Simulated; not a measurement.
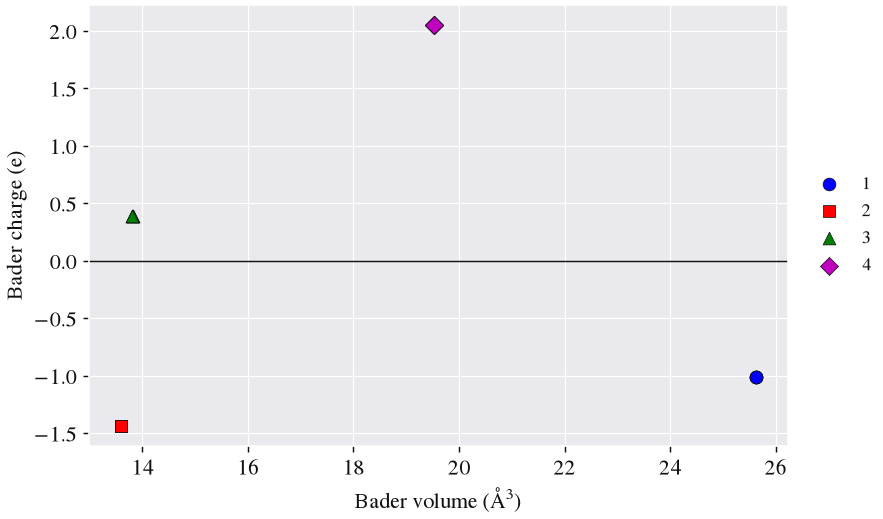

Bader charges of the atoms (positive: electrons lost), against the volumes of their basins.

Structure: LaFeAsO, space group P4/nmm, 16 atoms in the cell, a database entry, rescaled.

Method: DFT with PBE, PAW plane waves, Ueff = 1.18 eV on Fe d; Ueff = 6.49 eV on O p, spin-polarised, 4×4×4 k mesh.

**Which number is which element?**

1 is As; 2 is O; 3 is Fe; 4 is La. The Bader charges are La +2.05 e, Fe +0.39 e, As −1.01 e and O −1.43 e.

Run time: the run behind this (16 atoms in its input) needed 3.5 min of wall time on 2 threads (processor not recorded). The program was a development build.
